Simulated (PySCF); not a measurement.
## Tune calculation of Rh

The run: tune calculation of Rh (1 atom in the cell). Method and program: Kohn-Sham DFT of a periodic cell in Gaussian orbitals, BLYP, DZVP-MOLOPT-SR/GTH-PBE, no spin polarisation (PySCF 2.14.0).

The structure derives from an entry of the Crystallography Open Database. It belongs to a series of runs on one base structure; here: initial guess = atom.

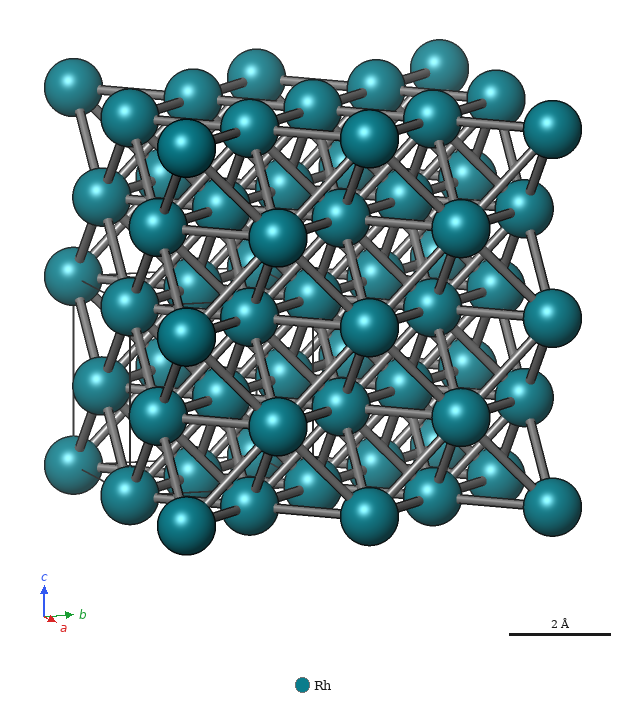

*The structure as given in the input (ball-and-stick view of the cell 4 times as large as that of the calculation, set on its symmetry axes, repeated 2 × 2 × 2, seen slightly off an axis).*

Near neighbours in the crystal (not all of them lie inside the picture): Rh has 12 Rh at 2.68 Å.

## Key numbers

```json
{"quantity": "outcome", "value": "converged"}
{"quantity": "space group (tolerance 0.01 Å)", "value": "Fm-3m (225)"}
{"quantity": "electrons treated", "value": "17"}
{"quantity": "free energy", "value": "−3001.3545 eV"}
{"quantity": "total energy", "value": "−3001.3544 eV"}
{"quantity": "Fermi energy", "value": "23.715 eV"}
{"quantity": "gap on the k-point mesh", "value": "none (metallic)"}
{"quantity": "hardware", "value": "2 threads of Arm Neoverse N1, 90 GiB of memory available, host not shared"}
{"quantity": "wall time", "value": "71 s (CPU time 2.2 min)"}
{"quantity": "peak memory", "value": "0.53 GiB"}
```

Points of doubt noted for this run: coarse mesh; density mesh low for hard elements. The k-point mesh is coarse for a cell of this size, so the results may not be converged.

## Input file
```python
import json
import numpy as np
from pyscf.pbc import gto, scf, dft, df

cell = gto.Cell()
cell.a = '''
  0.0000000000    1.8978500000    1.8978500000
  1.8978500000    0.0000000000    1.8978500000
  1.8978500000    1.8978500000    0.0000000000'''
cell.atom = '''
Rh   0.0000000000    0.0000000000    0.0000000000'''
cell.unit = 'A'
cell.basis = 'DZVP-MOLOPT-SR-GTH-q17'
cell.pseudo = 'GTH-PBE-q17'
cell.ke_cutoff = 70  # hartree
cell.exp_to_discard = 0.02
cell.precision = 1e-08
cell.space_group_symmetry = True
cell.symmorphic = False
cell.max_memory = 26880  # MB
cell.verbose = 4
cell.build()

res = {}
kpts = cell.make_kpts([4, 4, 4], space_group_symmetry=True, time_reversal_symmetry=True)
cell.space_group_symmetry = False  # the mesh holds the operations; no search on the supercells of the integral code
mf = dft.KRKS(cell, kpts, xc='blyp')
mf = mf.multigrid_numint()
mf = mf.smearing(sigma=0.00183747, method='fermi')  # hartree
mf.conv_tol = 1e-07
mf.max_cycle = 100
mf.init_guess = 'atom'

mf.kernel()
res.update(converged=bool(mf.converged), e_tot=mf.e_tot, nelec=cell.nelectron, nao=cell.nao, mesh=list(map(int, cell.mesh)), a=cell.lattice_vectors().tolist(), coords=cell.atom_coords().tolist(),
           mo_energy=[np.real(x).tolist() for x in mf.mo_energy], mo_occ=[np.real(x).tolist() for x in mf.mo_occ])
res.update(e_free=mf.e_free, e_zero=mf.e_zero)
res.update(kpts=kpts.kpts_scaled_ibz.tolist(), weights=kpts.weights_ibz.tolist())
res['parts'] = {k: float(np.real(v)) for k, v in mf.scf_summary.items() if np.isscalar(v)}
json.dump(res, open('results.json', 'w'))
if not mf.converged:
    raise SystemExit('SCF not converged')

print('levels (eV)')
for i, kp in enumerate(res['kpts'][:40]):
    print('k %7.4f %7.4f %7.4f  ' % tuple(kp), ' '.join('%.3f' % (x * 27.211386) for x in res['mo_energy'][i][:14]))

mf = mf.to_khf()  # unfold to the whole mesh
kpts = mf.kpts
# Mulliken populations
dm, s = np.asarray(mf.make_rdm1()), np.asarray(mf.get_ovlp())
sites = cell.aoslice_by_atom()[:, 2:]
tot = np.einsum('kij,kji->i', dm, s).real / len(kpts)
res['mulliken'] = [cell.atom_charge(i) - tot[a0:a1].sum() for i, (a0, a1) in enumerate(sites)]
print('Mulliken charges', np.round(res['mulliken'], 5))
res['meta_lowdin'] = mf.mulliken_meta()[1].tolist()
res['done'] = True
json.dump(res, open('results.json', 'w'))
```

Command:
```bash
OMP_NUM_THREADS=2 python -u run.py > log
```

## What the program printed
```
UserWarning: Electron number 17 and spin 0 are not consistent in cell

  warnings.warn('Electron number %d and spin %d are not consistent '
Discarded 0 diffused primitive functions, 0 contracted functions

PySCF version 2.14.0

[INPUT] verbose = 4
[INPUT] num. atoms = 1
[INPUT] num. electrons = 17
[INPUT] charge = 0
[INPUT] spin (= nelec alpha-beta = 2S) = 0
[INPUT] symmetry False subgroup None
[INPUT] Mole.unit = A
[INPUT] Symbol           X                Y                Z      unit          X                Y                Z       unit  Magmom
[INPUT]  1 Rh     0.000000000000   0.000000000000   0.000000000000 AA    0.000000000000   0.000000000000   0.000000000000 Bohr   0.0

nuclear repulsion = -92.364136743759
number of shells = 4
number of NR pGTOs = 96
number of NR cGTOs = 26
basis = DZVP-MOLOPT-SR-GTH-q17
ecp = {}
lattice vectors  a1 [0.000000000, 3.586416726, 3.586416726]
                 a2 [3.586416726, 0.000000000, 3.586416726]
                 a3 [3.586416726, 3.586416726, 0.000000000]
dimension = 3
low_dim_ft_type = None
Cell volume = 92.2597
exp_to_discard = 0.02
rcut = 32.1660158902112 (nimgs = [8 8 8])
precision = 1e-08
pseudo = GTH-PBE-q17
ke_cutoff = 70
    = [21 21 21] mesh (9261 PWs)
[Cell] Point group symbol:  m-3m
time reversal: False
k-points in IBZ                         weights
  0:  0.000000,  0.000000,  0.000000    1/64
  1:  0.500000,  0.500000,  0.000000    3/64
  2:  0.500000,  0.500000,  0.500000    4/64
  3:  0.750000,  0.500000,  0.250000    6/64
  4:  0.750000,  0.750000,  0.000000    6/64
  5:  0.750000,  0.750000,  0.250000    24/64
  6:  0.750000,  0.750000,  0.500000    12/64
  7:  0.750000,  0.750000,  0.750000    8/64

******** <class 'pyscf.pbc.scf.smearing.SmearingKsymAdaptedKRKS'> ********
method = SmearingKsymAdaptedKRKS
initial guess = atom
damping factor = 0
level_shift factor = 0
DIIS = <class 'pyscf.scf.diis.CDIIS'>
diis_start_cycle = 1
diis_space = 8
diis_damp = 0
SCF conv_tol = 1e-07
SCF conv_tol_grad = None
SCF max_cycles = 100
direct_scf = True
direct_scf_tol = 1e-13

******** PBC SCF flags ********
N kpts (BZ) = 64
N kpts (IBZ) = 8
Exchange divergence treatment (exxdiv) = ewald
    madelung (= occupied orbital energy shift) = 0.15979954453937475
    Total energy shift due to Ewald probe charge = -1/2 * Nelec*madelung = -1.35829612858
DF object = <pyscf.pbc.df.fft.FFTDF object>
XC functionals = blyp
small_rho_cutoff = 0
Uniform grid, mesh = [21 21 21]
Set gradient conv threshold to 0.000316228
Spherically averaged atomic HF for {'Rh'}

******** <class 'pyscf.scf.atom_hf_pp.AtomSCFPP'> ********
method = AtomSCFPP
initial guess = minao
damping factor = 0
level_shift factor = 0
DIIS = <class 'pyscf.scf.diis.CDIIS'>
diis_start_cycle = 1
diis_space = 8
diis_damp = 0
SCF conv_tol = 1e-09
SCF conv_tol_grad = None
SCF max_cycles = 50
direct_scf = True
direct_scf_tol = 1e-13
atom = Rh
Set gradient conv threshold to 3.16228e-05
Initial guess from minao.
tot grids = 22176
UserWarning: Function mol.dumps drops attribute lattice_symmetry because it is not JSON-serializable
init E= -108.785055211422
cycle= 1 E= -109.094093079448  delta_E= -0.309  |g|=    0  |ddm|= 0.993
cycle= 2 E= -109.121366447002  delta_E= -0.0273  |g|=    0  |ddm|= 0.649
cycle= 3 E= -109.140052423407  delta_E= -0.0187  |g|=    0  |ddm|= 0.252
cycle= 4 E= -109.140072901776  delta_E= -2.05e-05  |g|=    0  |ddm|= 0.00547
cycle= 5 E= -109.140072768979  delta_E= 1.33e-07  |g|=    0  |ddm|= 0.000233
cycle= 6 E= -109.140073028307  delta_E= -2.59e-07  |g|=    0  |ddm|= 0.000895
cycle= 7 E= -109.140073032566  delta_E= -4.26e-09  |g|=    0  |ddm|= 0.000101
cycle= 8 E= -109.140073032566  delta_E= -1.14e-13  |g|=    0  |ddm|= 6.38e-08
Extra cycle  E= -109.140073032566  delta_E= 1.42e-14  |g|=    0  |ddm|= 9.3e-08
Atomic HF for atom  Rh  converged. SCF energy = -109.140073032566

nelec by numeric integration = 17.00005332804926
init E= -110.524428831267
    sigma = 0.00183747  Optimized mu = 0.925500610878  entropy = 0.123271405617
nelec by numeric integration = 16.999999999999982
    Total E(T) = -110.239673953417  Free energy = -110.239900460927  E0 = -110.239787207172
cycle= 1 E= -110.239673953417  delta_E= 0.285  |g|= 0.863  |ddm|= 8.89
    sigma = 0.00183747  Optimized mu = 0.77910525547  entropy = 0.0031852510977
nelec by numeric integration = 16.999999999999982
    Total E(T) = -110.214665725536  Free energy = -110.214671578339  E0 = -110.214668651937
cycle= 2 E= -110.214665725536  delta_E= 0.025  |g|= 1.09  |ddm|= 8.58
    sigma = 0.00183747  Optimized mu = 0.866588496805  entropy = 0.00112252554673
nelec by numeric integration = 16.999999999999986
    Total E(T) = -110.297519098704  Free energy = -110.297521161311  E0 = -110.297520130008
cycle= 3 E= -110.297519098704  delta_E= -0.0829  |g|= 0.0539  |ddm|= 4.42
    sigma = 0.00183747  Optimized mu = 0.871652806139  entropy = 0.00105324752877
nelec by numeric integration = 16.999999999999982
    Total E(T) = -110.297741306054  Free energy = -110.297743241365  E0 = -110.297742273709
cycle= 4 E= -110.297741306054  delta_E= -0.000222  |g|= 0.00136  |ddm|= 0.265
    sigma = 0.00183747  Optimized mu = 0.87151752943  entropy = 0.00105527441363
nelec by numeric integration = 16.99999999999999
    Total E(T) = -110.29774145107  Free energy = -110.297743390105  E0 = -110.297742420588
cycle= 5 E= -110.29774145107  delta_E= -1.45e-07  |g|= 8.89e-06  |ddm|= 0.00682
    sigma = 0.00183747  Optimized mu = 0.871518392461  entropy = 0.00105524761058
nelec by numeric integration = 16.999999999999986
    Total E(T) = -110.297741451127  Free energy = -110.297743390113  E0 = -110.29774242062
cycle= 6 E= -110.297741451127  delta_E= -5.63e-11  |g|= 3.81e-07  |ddm|= 3.5e-05
    sigma = 0.00183747  Optimized mu = 0.871518468476  entropy = 0.00105524708767
nelec by numeric integration = 16.999999999999986
    Total E(T) = -110.297741451128  Free energy = -110.297743390113  E0 = -110.29774242062
Extra cycle  E= -110.297741451128  delta_E= -1.12e-12  |g|= 4.47e-07  |ddm|= 3.73e-06
converged SCF energy = -110.297741451128
levels (eV)
k  0.0000  0.0000  0.0000   -59.451 -24.103 -24.102 -24.102 15.800 20.494 20.494 20.494 22.575 22.575 46.552 52.919 52.919 52.919
k  0.5000  0.5000  0.0000   -59.313 -24.791 -24.372 -24.372 17.297 17.647 24.128 24.613 24.613 27.327 36.274 39.394 39.394 48.474
k  0.5000  0.5000  0.5000   -59.350 -24.834 -24.204 -24.204 17.510 20.411 20.411 24.178 24.178 24.672 32.469 47.280 49.552 49.552
k  0.7500  0.5000  0.2500   -59.313 -24.584 -24.584 -24.379 18.600 19.821 19.821 22.391 24.615 33.896 33.896 35.660 37.159 59.506
k  0.7500  0.7500  0.0000   -59.382 -24.457 -24.238 -24.238 18.098 18.908 21.724 22.138 22.138 23.308 45.957 45.957 49.368 49.966
k  0.7500  0.7500  0.2500   -59.331 -24.709 -24.397 -24.289 18.270 19.222 21.095 22.054 24.299 28.134 34.299 41.181 44.102 49.845
k  0.7500  0.7500  0.5000   -59.349 -24.628 -24.413 -24.205 19.246 19.726 20.188 21.681 22.505 26.784 38.720 38.756 50.915 51.797
k  0.7500  0.7500  0.7500   -59.399 -24.474 -24.154 -24.154 17.550 20.461 20.856 20.856 22.756 22.756 41.219 49.605 53.750 53.750
Mulliken charges [-0.]
 ** Mulliken pop on meta-lowdin orthogonal AOs **
 ** Mulliken pop  **
pop of  0 Rh 4s           1.99077
pop of  0 Rh 5s           0.80384
pop of  0 Rh 6s           0.00481
pop of  0 Rh 4px          1.99997
pop of  0 Rh 4py          1.99997
pop of  0 Rh 4pz          1.99997
pop of  0 Rh 5px          0.00981
pop of  0 Rh 5py          0.00981
pop of  0 Rh 5pz          0.00981
pop of  0 Rh 4dxy         1.57368
pop of  0 Rh 4dyz         1.57368
pop of  0 Rh 4dz^2        1.71500
pop of  0 Rh 4dxz         1.57368
pop of  0 Rh 4dx2-y2      1.71500
pop of  0 Rh 5dxy         0.00282
pop of  0 Rh 5dyz         0.00282
pop of  0 Rh 5dz^2        0.00314
pop of  0 Rh 5dxz         0.00282
pop of  0 Rh 5dx2-y2      0.00314
pop of  0 Rh 4f-3         0.00078
pop of  0 Rh 4f-2         0.00073
pop of  0 Rh 4f-1         0.00081
pop of  0 Rh 4f+0         0.00073
pop of  0 Rh 4f+1         0.00081
pop of  0 Rh 4f+2         0.00085
pop of  0 Rh 4f+3         0.00078
 ** Mulliken atomic charges  **
charge of    0Rh =      0.00000
```
